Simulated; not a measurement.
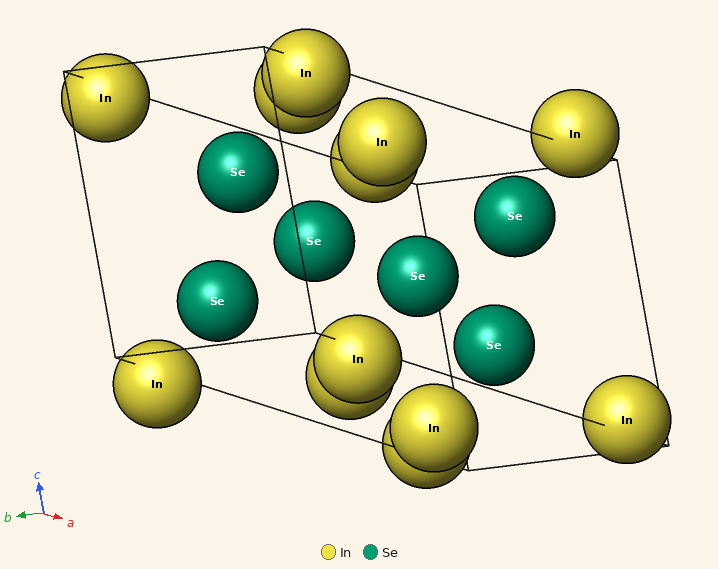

An orthographic spheres-only view of the structure, from a general direction. The edges of the conventional unit cell are marked.

- The material is InSe.
- It is base-centred monoclinic, space group C2/m (No. 12).
- The cell comprises 4 formula units: 4 In, 4 Se.
- Each In atom has three Se and one In around it. Se is coordinated by three In in a trigonal pyramidal arrangement.

Its origin is a structure as deposited in the Crystallography Open Database. The geometry is the end of a relaxation with DFT r2SCAN, scalar-relativistic, plane waves, PAW.
